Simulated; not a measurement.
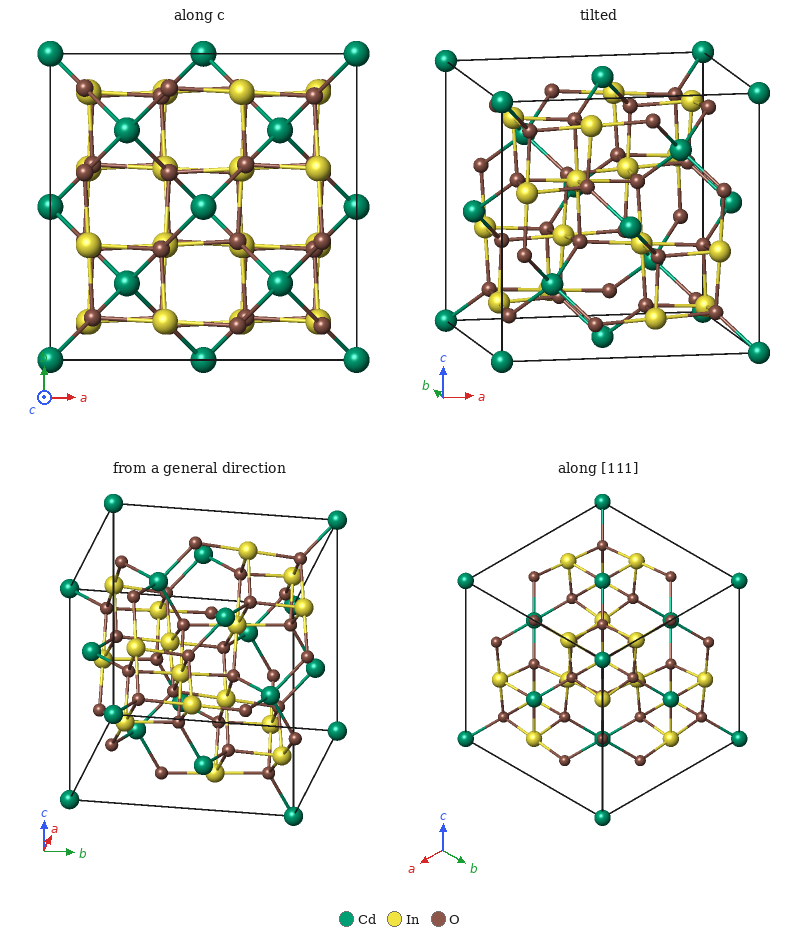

This ball-and-stick model is shown along the c axis, slightly off an axis, from a general direction and along [111]. The conventional unit cell is outlined; an atom on or near a face, edge or corner is repeated at each equivalent position.

Cell constants: a = 9.201 Å, b = 9.201 Å, c = 9.201 Å, α = 90.00°, β = 90.00°, γ = 90.00°.

Bond cut-offs: Cd–O up to 2.73 Å, In–O up to 2.70 Å (cut-off distances).

The composition is CdIn2O4.

**Which Bravais lattice does it have?**

Face-centred cubic.

**Which prototype does it follow?**

Spinel.

**Which atoms are bonded to In?**

Each In has six O in a distorted octahedral arrangement at about 2.2 Å.

**What are the neighbours of O?**

Three In and one Cd in a distorted tetrahedral arrangement (about 2.2 Å to In, 2.2 Å to Cd).

**How far does the bonding extend?**

The bonds build a three-dimensional framework.

The initial geometry was a structure listed in the Materials Project. Earlier steps of the study, as a rule a relaxation of our own, may have changed the cell and positions, so they can lie some per cent off the listed ones. A calculation with the program used it as input.

At this level of theory the run's own cell isn't at rest (compressed, at 5 GPa), so its distances can differ from those at equilibrium, the more so the softer the solid.

The run behind this (14 atoms in its input) took 7.1 s of wall time on one NVIDIA H100 GPU, with 2 threads of AMD EPYC 7R13 (Zen 3). The host was shared, and the program was a development build.
